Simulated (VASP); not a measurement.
# Optical-spectrum calculation of HgTe (part 2 of 3)

HgTe (2 atoms in the cell); Kohn-Sham DFT of a periodic cell, PBE, VASP PAW PBE potentials, recommended, no spin polarisation (VASP 6.6.1); cutoff 520 eV, 10×10×10 k-mesh, Gaussian smearing of 0.03 eV. The structure derives from an entry of the Crystallography Open Database.

Geometry of the input (Å; fractional positions):
```
0.0000  3.2580  3.2580
3.2580  0.0000  3.2580
3.2580  3.2580  0.0000
Hg 0.0000  0.0000  0.0000
Te 0.2500  0.2500  0.2500
```

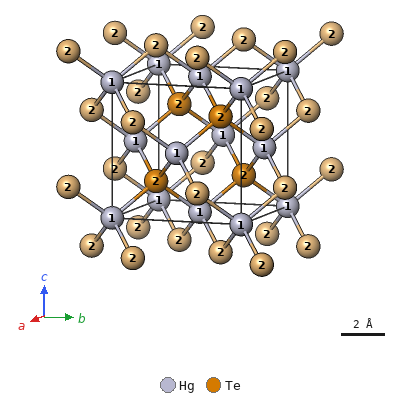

Figure 1. The input geometry (ball-and-stick view of the cell 4 times as large as that of the calculation, set on its symmetry axes, seen slightly off an axis; neighbours outside the cell are drawn fainter; atoms are numbered from 1 in the order of the input).

### Parts of OUTCAR, continued
```
  FORCE on cell =-STRESS in cart. coord.  units (eV):
  Direction    XX          YY          ZZ          XY          YZ          ZX
  --------------------------------------------------------------------------------------
  -------------------------------------------------------------------------------------
  Total        1.0916146      1.0916146      1.0916146      0.0000000      0.0000000     -0.0000000
  in kB       25.2867581     25.2867581     25.2867581      0.0000000      0.0000000     -0.0000000
  external PRESSURE =      25.2867581 kB  Pullay stress =       0.0000000 kB

 VOLUME and BASIS-vectors are now :
 -----------------------------------------------------------------------------
  energy-cutoff  :      520.00
  volume of cell :       69.17
      direct lattice vectors                 reciprocal lattice vectors
     0.000000000  3.258008821  3.258008821    -0.153467970  0.153467970  0.153467970
     3.258008821  0.000000000  3.258008821     0.153467970 -0.153467970  0.153467970
     3.258008821  3.258008821  0.000000000     0.153467970  0.153467970 -0.153467970

 POSITION                                       TOTAL-FORCE (eV/Angst)
 -----------------------------------------------------------------------------------
      0.00000      0.00000      0.00000         0.000000      0.000000      0.000000
      1.62900      1.62900      1.62900        -0.000000     -0.000000     -0.000000
 -----------------------------------------------------------------------------------
    total drift:                               -0.000000     -0.000000     -0.000000

  FREE ENERGIE OF THE ION-ELECTRON SYSTEM (eV)
  ---------------------------------------------------
  free  energy   TOTEN  =        -3.6173966679 eV

  energy  without entropy=       -3.6173503891  energy(sigma->0) =       -3.61737353

 electrical conductivity sigma (Mega S m-1) (frequency dependency in vasprun.xml)
  --------------------------------------------------------------------------------------
       0.000      -0.000      -0.000
      -0.000       0.000       0.000
       0.000       0.000       0.000

  frequency dependent IMAGINARY DIELECTRIC FUNCTION (independent particle, no local field effects) density-density
     E(ev)      X         Y         Z        XY        YZ        ZX
  --------------------------------------------------------------------------------------------------------------
     0.00000     0.00000     0.00000     0.00000     0.00000     0.00000     0.00000
     0.62589    60.54727    60.54727    60.54727    -0.00000    -0.00000     0.00000
     1.25178    10.43047    10.43047    10.43047    -0.00000     0.00000     0.00000
     1.87767    10.70799    10.70799    10.70799     0.00000    -0.00000     0.00000
     2.50356     0.96819     0.96819     0.96819    -0.00000     0.00000     0.00000
     3.12946     7.98020     7.98020     7.98020    -0.00000     0.00000     0.00000
     3.75535     1.06500     1.06500     1.06500    -0.00000    -0.00000     0.00000
     4.38124     4.18526     4.18526     4.18526    -0.00000     0.00000     0.00000
     5.00713     9.05766     9.05766     9.05766    -0.00000     0.00000     0.00000
     5.63302    12.24636    12.24636    12.24636     0.00000    -0.00000     0.00000
     6.25891     8.54246     8.54246     8.54246    -0.00000    -0.00000     0.00000
     6.88480     6.22671     6.22671     6.22671    -0.00000     0.00000     0.00000
     7.51069     2.78441     2.78441     2.78441    -0.00000     0.00000     0.00000
     8.13659     3.83576     3.83576     3.83576     0.00000    -0.00000     0.00000
     8.76248     2.02405     2.02405     2.02405    -0.00000     0.00000     0.00000
     9.38837     1.97165     1.97165     1.97165    -0.00000     0.00000     0.00000
    10.01426     0.75277     0.75277     0.75277    -0.00000     0.00000     0.00000
    10.64015     0.78901     0.78901     0.78901    -0.00000     0.00000     0.00000
    11.26604     0.81070     0.81070     0.81070    -0.00000     0.00000     0.00000
    11.89193     1.09579     1.09579     1.09579     0.00000     0.00000     0.00000
    12.51782     1.38026     1.38026     1.38026     0.00000     0.00000    -0.00000
    13.14371     0.63862     0.63862     0.63862     0.00000     0.00000     0.00000
    13.76961     0.68652     0.68652     0.68652     0.00000     0.00000     0.00000
    14.39550     0.42552     0.42552     0.42552    -0.00000     0.00000     0.00000
    15.02139     0.73923     0.73923     0.73923    -0.00000     0.00000     0.00000
    15.64728     0.35862     0.35862     0.35862    -0.00000     0.00000     0.00000
    16.27317     0.38314     0.38314     0.38314    -0.00000     0.00000     0.00000
    16.89906     0.51492     0.51492     0.51492    -0.00000     0.00000     0.00000
    17.52495     0.73323     0.73323     0.73323    -0.00000     0.00000     0.00000
    18.15084     0.51170     0.51170     0.51170    -0.00000     0.00000     0.00000
    18.77674     0.25864     0.25864     0.25864    -0.00000     0.00000     0.00000
    19.40263     0.50204     0.50204     0.50204    -0.00000     0.00000     0.00000
    20.02852     0.34524     0.34524     0.34524    -0.00000     0.00000     0.00000
    20.65441     0.21901     0.21901     0.21901    -0.00000     0.00000     0.00000
    21.28030     0.51692     0.51692     0.51692     0.00000     0.00000     0.00000
    21.90619     0.38418     0.38418     0.38418    -0.00000     0.00000     0.00000
    22.53208     0.32182     0.32182     0.32182     0.00000     0.00000     0.00000
    23.15797     0.28470     0.28470     0.28470    -0.00000     0.00000     0.00000
    23.78386     0.18969     0.18969     0.18969    -0.00000     0.00000     0.00000
    24.40976     0.29248     0.29248     0.29248     0.00000     0.00000     0.00000
    25.03565     0.31197     0.31197     0.31197    -0.00000     0.00000     0.00000
    25.66154     0.31317     0.31317     0.31317     0.00000     0.00000     0.00000
    26.28743     0.38065     0.38065     0.38065    -0.00000     0.00000     0.00000
    26.91332     0.30842     0.30842     0.30842    -0.00000     0.00000     0.00000
    27.53921     0.19903     0.19903     0.19903     0.00000     0.00000     0.00000
    28.16510     0.19144     0.19144     0.19144    -0.00000     0.00000     0.00000
    28.79099     0.24128     0.24128     0.24128    -0.00000     0.00000     0.00000
    29.41688     0.18018     0.18018     0.18018    -0.00000     0.00000     0.00000
    30.04278     0.28508     0.28508     0.28508    -0.00000     0.00000     0.00000
    30.66867     0.27438     0.27438     0.27438    -0.00000     0.00000     0.00000
    31.29456     0.24776     0.24776     0.24776    -0.00000     0.00000     0.00000
    31.92045     0.25026     0.25026     0.25026    -0.00000     0.00000     0.00000
    32.54634     0.21455     0.21455     0.21455    -0.00000     0.00000     0.00000
    33.17223     0.31299     0.31299     0.31299     0.00000     0.00000     0.00000
    33.79812     0.23604     0.23604     0.23604    -0.00000     0.00000     0.00000
    34.42401     0.15154     0.15154     0.15154    -0.00000     0.00000     0.00000
    35.04991     0.12482     0.12482     0.12482    -0.00000     0.00000     0.00000
    35.67580     0.17844     0.17844     0.17844     0.00000     0.00000     0.00000
    36.30169     0.17296     0.17296     0.17296    -0.00000     0.00000     0.00000
    36.92758     0.26299     0.26299     0.26299    -0.00000     0.00000     0.00000
    37.55347     0.16347     0.16347     0.16347    -0.00000     0.00000     0.00000
    38.17936     0.18088     0.18088     0.18088    -0.00000     0.00000     0.00000
    38.80525     0.17881     0.17881     0.17881     0.00000     0.00000     0.00000
    39.43114     0.18255     0.18255     0.18255    -0.00000     0.00000     0.00000
    40.05703     0.15309     0.15309     0.15309    -0.00000     0.00000     0.00000
    40.68293     0.22418     0.22418     0.22418     0.00000     0.00000     0.00000
    41.30882     0.13763     0.13763     0.13763    -0.00000     0.00000     0.00000
    41.93471     0.18183     0.18183     0.18183    -0.00000     0.00000     0.00000
    42.56060     0.20595     0.20595     0.20595    -0.00000     0.00000     0.00000
    43.18649     0.14475     0.14475     0.14475    -0.00000     0.00000     0.00000
    43.81238     0.19338     0.19338     0.19338     0.00000     0.00000     0.00000
    44.43827     0.21877     0.21877     0.21877    -0.00000     0.00000     0.00000
    45.06416     0.15954     0.15954     0.15954    -0.00000     0.00000     0.00000
    45.69006     0.09873     0.09873     0.09873    -0.00000     0.00000     0.00000
    46.31595     0.08195     0.08195     0.08195    -0.00000     0.00000     0.00000
    46.94184     0.03350     0.03350     0.03350    -0.00000     0.00000     0.00000
    47.56773     0.00075     0.00075     0.00075    -0.00000     0.00000     0.00000
    48.19362     0.00262     0.00262     0.00262    -0.00000     0.00000     0.00000
    48.81951     0.00174     0.00174     0.00174    -0.00000     0.00000     0.00000
    49.44540     0.00041     0.00041     0.00041    -0.00000     0.00000     0.00000
    50.07129     0.00205     0.00205     0.00205    -0.00000     0.00000     0.00000
    50.69718     0.00062     0.00062     0.00062    -0.00000     0.00000     0.00000
    51.32308     0.00048     0.00048     0.00048    -0.00000     0.00000     0.00000
    51.94897     0.00000     0.00000     0.00000    -0.00000     0.00000     0.00000
    52.57486     0.00000     0.00000     0.00000    -0.00000     0.00000     0.00000
    53.20075     0.00000     0.00000     0.00000    -0.00000     0.00000     0.00000
    53.82664     0.00000     0.00000     0.00000    -0.00000     0.00000     0.00000
    54.45253     0.00000     0.00000     0.00000    -0.00000     0.00000     0.00000
    55.07842     0.00000     0.00000     0.00000    -0.00000     0.00000     0.00000
    55.70431     0.00000     0.00000     0.00000    -0.00000     0.00000     0.00000
    56.33021     0.00000     0.00000     0.00000    -0.00000     0.00000     0.00000
    56.95610     0.00000     0.00000     0.00000    -0.00000     0.00000     0.00000
    57.58199     0.00000     0.00000     0.00000    -0.00000     0.00000     0.00000
    58.20788     0.00000     0.00000     0.00000    -0.00000     0.00000     0.00000
    58.83377     0.00000     0.00000     0.00000    -0.00000     0.00000     0.00000
    59.45966     0.00000     0.00000     0.00000    -0.00000     0.00000     0.00000
    60.08555     0.00000     0.00000     0.00000    -0.00000     0.00000     0.00000
    60.71144     0.00000     0.00000     0.00000    -0.00000     0.00000     0.00000
    61.33733     0.00000     0.00000     0.00000    -0.00000     0.00000     0.00000
    61.96323     0.00000     0.00000     0.00000    -0.00000     0.00000     0.00000

  frequency dependent      REAL DIELECTRIC FUNCTION (independent particle, no local field effects) density-density
     E(ev)        X           Y           Z          XY          YZ          ZX
  --------------------------------------------------------------------------------------------------------------
     0.00000    18.88091    18.88091    18.88091    -0.00000     0.00000     0.00000
     0.62589    16.85511    16.85511    16.85511    -0.00000     0.00000     0.00000
     1.25178     7.42929     7.42929     7.42929     0.00000    -0.00000     0.00000
     1.87767     6.76982     6.76982     6.76982     0.00000     0.00000     0.00000
     2.50356    -0.72139    -0.72139    -0.72139     0.00000    -0.00000     0.00000
     3.12946     5.62966     5.62966     5.62966    -0.00000    -0.00000    -0.00000
     3.75535     8.01844     8.01844     8.01844     0.00000    -0.00000    -0.00000
     4.38124     1.24836     1.24836     1.24836     0.00000     0.00000     0.00000
     5.00713     2.83736     2.83736     2.83736     0.00000    -0.00000    -0.00000
     5.63302     2.37081     2.37081     2.37081    -0.00000    -0.00000    -0.00000
     6.25891    -3.22214    -3.22214    -3.22214     0.00000     0.00000     0.00000
     6.88480    -2.41430    -2.41430    -2.41430     0.00000    -0.00000     0.00000
     7.51069    -2.28023    -2.28023    -2.28023     0.00000     0.00000     0.00000
     8.13659    -0.59509    -0.59509    -0.59509    -0.00000    -0.00000     0.00000
     8.76248    -0.43106    -0.43106    -0.43106    -0.00000     0.00000    -0.00000
     9.38837    -1.44942    -1.44942    -1.44942     0.00000     0.00000     0.00000
    10.01426    -1.17026    -1.17026    -1.17026     0.00000     0.00000     0.00000
    10.64015    -0.45485    -0.45485    -0.45485     0.00000     0.00000     0.00000
    11.26604    -0.37349    -0.37349    -0.37349     0.00000     0.00000     0.00000
    11.89193     0.06858     0.06858     0.06858     0.00000     0.00000     0.00000
    12.51782    -0.07665    -0.07665    -0.07665     0.00000     0.00000    -0.00000
    13.14371     0.05340     0.05340     0.05340    -0.00000     0.00000     0.00000
    13.76961    -0.09206    -0.09206    -0.09206     0.00000    -0.00000     0.00000
    14.39550     0.21826     0.21826     0.21826    -0.00000     0.00000     0.00000
    15.02139     0.31109     0.31109     0.31109    -0.00000    -0.00000    -0.00000
    15.64728     0.33466     0.33466     0.33466    -0.00000    -0.00000     0.00000
    16.27317     0.59495     0.59495     0.59495     0.00000    -0.00000     0.00000
    16.89906     0.46117     0.46117     0.46117     0.00000     0.00000     0.00000
    17.52495     0.42178     0.42178     0.42178    -0.00000    -0.00000     0.00000
    18.15084     0.29488     0.29488     0.29488     0.00000     0.00000     0.00000
    18.77674     0.43366     0.43366     0.43366     0.00000     0.00000     0.00000
    19.40263     0.43476     0.43476     0.43476     0.00000     0.00000     0.00000
    20.02852     0.51906     0.51906     0.51906     0.00000     0.00000     0.00000
    20.65441     0.56308     0.56308     0.56308     0.00000    -0.00000    -0.00000
    21.28030     0.53758     0.53758     0.53758    -0.00000    -0.00000     0.00000
    21.90619     0.56894     0.56894     0.56894     0.00000     0.00000     0.00000
    22.53208     0.60041     0.60041     0.60041     0.00000     0.00000     0.00000
    23.15797     0.66138     0.66138     0.66138     0.00000    -0.00000     0.00000
    23.78386     0.59550     0.59550     0.59550    -0.00000     0.00000     0.00000
    24.40976     0.66501     0.66501     0.66501     0.00000     0.00000    -0.00000
    25.03565     0.69366     0.69366     0.69366     0.00000     0.00000     0.00000
    25.66154     0.70940     0.70940     0.70940     0.00000     0.00000     0.00000
    26.28743     0.63956     0.63956     0.63956     0.00000     0.00000     0.00000
    26.91332     0.67497     0.67497     0.67497     0.00000    -0.00000     0.00000
    27.53921     0.74629     0.74629     0.74629     0.00000    -0.00000     0.00000
    28.16510     0.72984     0.72984     0.72984     0.00000     0.00000     0.00000
    28.79099     0.71504     0.71504     0.71504    -0.00000    -0.00000    -0.00000
    29.41688     0.71479     0.71479     0.71479    -0.00000     0.00000    -0.00000
    30.04278     0.79155     0.79155     0.79155    -0.00000     0.00000     0.00000
    30.66867     0.73956     0.73956     0.73956    -0.00000    -0.00000     0.00000
    31.29456     0.74980     0.74980     0.74980     0.00000     0.00000     0.00000
    31.92045     0.76459     0.76459     0.76459    -0.00000     0.00000     0.00000
    32.54634     0.79215     0.79215     0.79215    -0.00000     0.00000     0.00000
    33.17223     0.76380     0.76380     0.76380    -0.00000     0.00000     0.00000
    33.79812     0.66398     0.66398     0.66398    -0.00000    -0.00000    -0.00000
    34.42401     0.75054     0.75054     0.75054     0.00000     0.00000     0.00000
    35.04991     0.78801     0.78801     0.78801     0.00000     0.00000    -0.00000
    35.67580     0.80690     0.80690     0.80690     0.00000    -0.00000    -0.00000
    36.30169     0.80871     0.80871     0.80871     0.00000     0.00000    -0.00000
    36.92758     0.76481     0.76481     0.76481     0.00000    -0.00000     0.00000
    37.55347     0.75644     0.75644     0.75644    -0.00000     0.00000    -0.00000
    38.17936     0.74019     0.74019     0.74019    -0.00000     0.00000     0.00000
    38.80525     0.79368     0.79368     0.79368    -0.00000    -0.00000     0.00000
    39.43114     0.76868     0.76868     0.76868    -0.00000    -0.00000     0.00000
    40.05703     0.78310     0.78310     0.78310    -0.00000     0.00000     0.00000
    40.68293     0.78465     0.78465     0.78465    -0.00000    -0.00000    -0.00000
    41.30882     0.75231     0.75231     0.75231     0.00000     0.00000     0.00000
    41.93471     0.75100     0.75100     0.75100     0.00000    -0.00000     0.00000
    42.56060     0.72816     0.72816     0.72816    -0.00000     0.00000     0.00000
    43.18649     0.76759     0.76759     0.76759     0.00000     0.00000     0.00000
    43.81238     0.75765     0.75765     0.75765    -0.00000     0.00000    -0.00000
    44.43827     0.72172     0.72172     0.72172    -0.00000     0.00000    -0.00000
    45.06416     0.72976     0.72976     0.72976     0.00000     0.00000     0.00000
    45.69006     0.68413     0.68413     0.68413    -0.00000     0.00000    -0.00000
    46.31595     0.68007     0.68007     0.68007     0.00000    -0.00000     0.00000
    46.94184     0.68205     0.68205     0.68205     0.00000    -0.00000    -0.00000
    47.56773     0.72611     0.72611     0.72611     0.00000     0.00000     0.00000
    48.19362     0.75470     0.75470     0.75470     0.00000     0.00000     0.00000
    48.81951     0.77269     0.77269     0.77269     0.00000     0.00000     0.00000
    49.44540     0.78669     0.78669     0.78669     0.00000     0.00000     0.00000
    50.07129     0.79751     0.79751     0.79751     0.00000     0.00000     0.00000
    50.69718     0.80811     0.80811     0.80811     0.00000     0.00000     0.00000
    51.32308     0.81663     0.81663     0.81663     0.00000     0.00000     0.00000
    51.94897     0.82463     0.82463     0.82463     0.00000     0.00000     0.00000
    52.57486     0.83195     0.83195     0.83195     0.00000     0.00000     0.00000
    53.20075     0.83853     0.83853     0.83853     0.00000     0.00000     0.00000
    53.82664     0.84453     0.84453     0.84453     0.00000     0.00000     0.00000
    54.45253     0.85006     0.85006     0.85006     0.00000     0.00000     0.00000
    55.07842     0.85518     0.85518     0.85518     0.00000     0.00000     0.00000
    55.70431     0.85995     0.85995     0.85995     0.00000     0.00000     0.00000
    56.33021     0.86441     0.86441     0.86441     0.00000     0.00000     0.00000
    56.95610     0.86860     0.86860     0.86860     0.00000     0.00000     0.00000
    57.58199     0.87255     0.87255     0.87255     0.00000     0.00000     0.00000
    58.20788     0.87627     0.87627     0.87627     0.00000     0.00000     0.00000
    58.83377     0.87980     0.87980     0.87980     0.00000     0.00000     0.00000
    59.45966     0.88314     0.88314     0.88314     0.00000     0.00000     0.00000
    60.08555     0.88632     0.88632     0.88632     0.00000     0.00000     0.00000
    60.71144     0.88934     0.88934     0.88934     0.00000     0.00000     0.00000
    61.33733     0.89222     0.89222     0.89222     0.00000     0.00000     0.00000
    61.96323     0.89498     0.89498     0.89498     0.00000     0.00000     0.00000
```

Timing: the VASP run behind this (2 atoms in its input) needed 39 s of wall time on 4 MPI ranks of Intel Xeon Platinum 8488C (Sapphire Rapids). Command: `mpirun -np 4 vasp_std > vasp.out`. The host was shared with other jobs.
